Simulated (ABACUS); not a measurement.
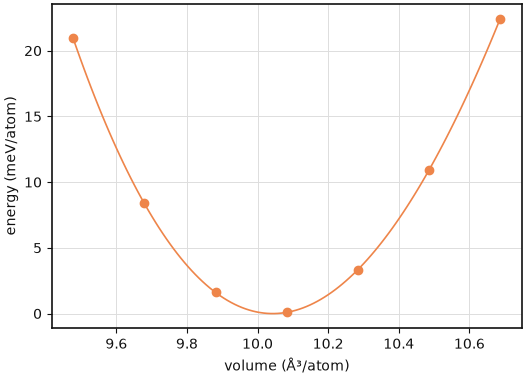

The picture above shows the energy against volume for ScB₂, space group P6/mmm (No. 191).

Structure:
```xyz
3
Lattice="3.1500 0.0000 0.0000 -1.5750 2.7280 0.0000 0.0000 0.0000 3.5200" Properties=species:S:1:pos:R:3 pbc="T T T"
Sc    0.0000    0.0000    0.0000
B     1.5750    0.9093    1.7600
B     0.0000    1.8187    1.7600
```

Method: DFT in plane waves or numerical atomic orbitals with pseudopotentials, no spin polarisation; energies at scaled volumes of the given cell, shape and fractions fixed, counted from the fit's minimum, third-order Birch-Murnaghan fit (ABACUS 3.10.1). Level: PBE.

- k mesh: 10×10×8
- occupations: Fermi–Dirac
- smearing width: 0.05 eV
- potentials: PseudoDojo NC SR 0.4.1 PBE standard
- wave cutoff: 1361 eV
- density cutoff: 5442 eV
- program settings: basis TZDP

This calculation gives: equilibrium volume 10.04 Å³/atom and bulk modulus 192 GPa.

Now Sc is replaced by Ti on all its sites, which gives TiB₂ in the same structure. How do these quantities change?

The equilibrium volume falls from 10.04 to 8.57 Å³/atom (−15 %) and the bulk modulus rises from 192 to 254 GPa (+32 %).

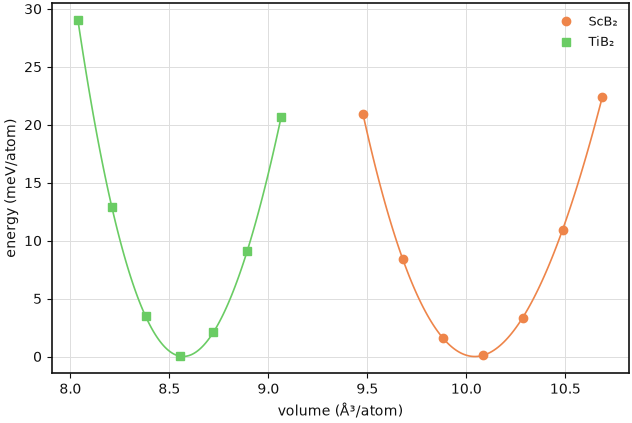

The two results together.

For both, limits of the calculation: home made orbitals; the atomic fractions, and in a volume scan the shape, are frozen while scaling, which makes layered, chain and framework solids too stiff.

V0 and the bulk modulus come from third-order Birch–Murnaghan fits.

Cost: 16 timed runs behind this (PBE equation of state; inputs of 3 atoms) took 15 s to 2.6 min of wall time each (median 21 s), on 4 MPI ranks of AMD EPYC 7B13 (Zen 3) or Intel Xeon at 2.8 GHz (Skylake/Cascade Lake). Launch command: `OMP_NUM_THREADS=1 mpirun -np 4 abacus > log`. The hosts were shared with other jobs, which can slow a run.
